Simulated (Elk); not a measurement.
Given this structure:

```yaml
crystal:
  lattice:
    - [4.35517, 0.00000, 0.00000]
    - [-2.17758, 3.77169, 0.00000]
    - [0.00000, 0.00000, 5.04844]
  atoms:
    - { symbol: Se, position: [0.21700, 0.00000, 0.16667] }
    - { symbol: Se, position: [0.00000, 0.21700, 0.83333] }
    - { symbol: Se, position: [0.78300, 0.78300, 0.50000] }
```

What crystal do these data define?

The element is selenium. It belongs to space group P3_221 (No. 154) and has a primitive hexagonal lattice. The cell holds three atoms. Se is coordinated by two Se in a bent arrangement at 2.35 Å. The bonds build Se chains along [001].

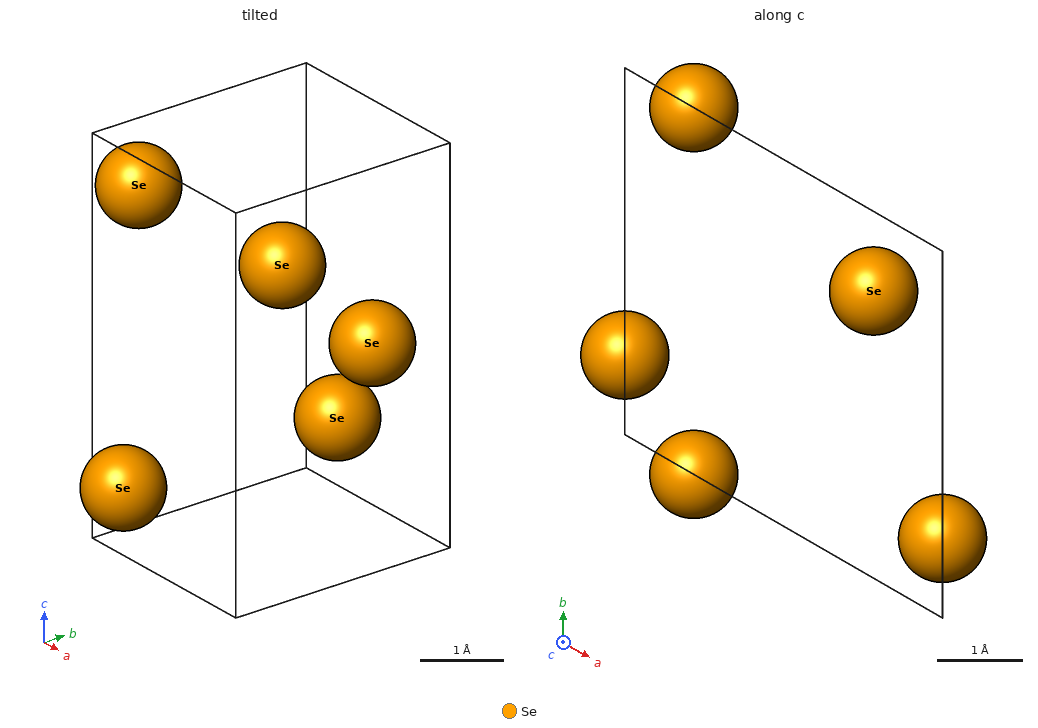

A ball-and-stick rendering, viewed slightly off an axis and along the c axis. The conventional unit cell is outlined; an atom on or near a face, edge or corner is repeated at each equivalent position. Colours: selenium orange.

It derives from a structure as deposited in the Crystallography Open Database. The cell was then strained or its atoms displaced on purpose. A calculation with Elk used it as input.

The Elk run behind this (3 atoms in its input) took 7.8 min of wall time on one thread of Arm Neoverse V1. Command: `OMP_NUM_THREADS=1 elk`. The host was shared, so the time is rough.
